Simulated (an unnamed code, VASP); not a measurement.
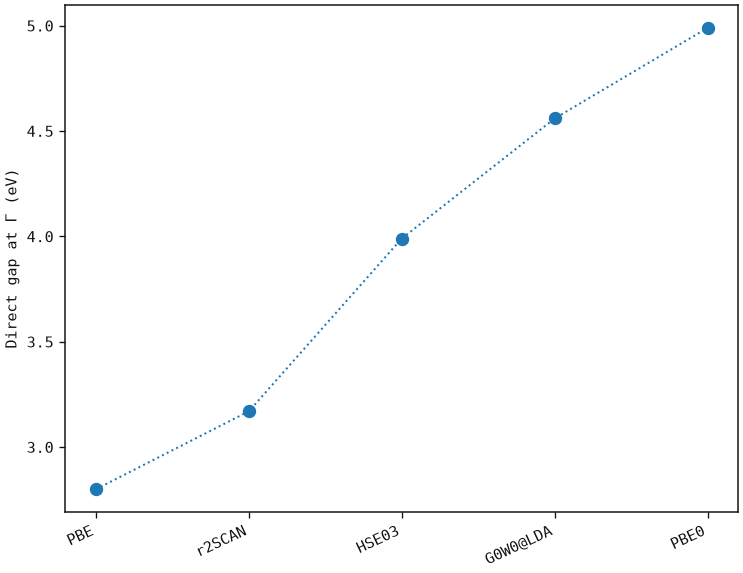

Direct gap at Γ, by several methods on one cell of BaTiO$_{3}$, space group R3m (No. 160), 5 atoms in the primitive cell; a = 5.655 Å, c = 6.955 Å (hexagonal axes). All runs are without spin-orbit coupling and carry no moments. The cell is at 5 GPa in PBE. The smallest gap is indirect or lies off these points.

> How do the methods rank at Γ?

From low to high: PBE 2.80, r2SCAN 3.17, HSE03 3.99, G0W0@LDA 4.56, PBE0 4.99 eV.

```csv
method,program,Γ (eV)
PBE,unnamed code,2.80
r2SCAN,unnamed code,3.17
HSE03,VASP,3.99
G0W0@LDA,VASP,4.56
PBE0,unnamed code,4.99
```

Settings. PBE: unnamed-code PAW, 7×7×7 k mesh, 420 eV cutoff, Gaussian smearing of 0.02 eV (unnamed code). r2SCAN: unnamed-code PAW, 7×7×7 k mesh in the self-consistent step, 500 eV cutoff, Fermi-Dirac smearing of 0.05 eV (unnamed code). HSE03: VASP PAW PBE potentials, release 64 (Ba_sv, Ti_sv, O), 4×4×4 k mesh, 520 eV cutoff, Gaussian smearing of 0.02 eV (VASP). G0W0@LDA: LDA, VASP PAW LDA potentials, release 64 (Ba_sv_GW, Ti_sv_GW, O_GW), 4×4×4 k mesh, 500 eV cutoff, Gaussian smearing of 0.01 eV (VASP 6.6.1), G0W0 with GW iterations 1, cutoff of the response function 150 eV, frequency points 50 and empty bands 267. PBE0: unnamed-code PAW, 6×6×6 k mesh, 420 eV cutoff, Fermi-Dirac smearing of 0.05 eV (unnamed code).

These are five of the 12 methods that were run on this cell. Runs that lie over 0.07 eV from the median of the programs for their method weren't drawn. The runs come from different programs and meshes, which adds differences of its own. r2SCAN, HSE03 and PBE0: the PAW data sets were made with another functional. LDA, GGA and most meta-GGA functionals understate gaps. G0W0@LDA: bands, screening cutoff and mesh are small and nothing is extrapolated, so the quasiparticle values aren't converged. Over all k points computed the smallest gap is 2.50 eV in PBE, 2.86 eV in r2SCAN, 3.58 eV in HSE03, 4.25 eV in G0W0@LDA and 4.64 eV in PBE0, and such a mesh can miss a smaller one. The GW values are at finite bands, cutoffs and mesh, short of the basis limit.

Wall times: PBE single point in the unnamed code, 2.9 s on 2 threads; PBE0 band structure in the unnamed code, 2.5 min on one NVIDIA H100 GPU, with 2 threads. The times give a sense of scale, and aren't a controlled comparison. The hosts were shared with other jobs. The unnamed code was a development build.
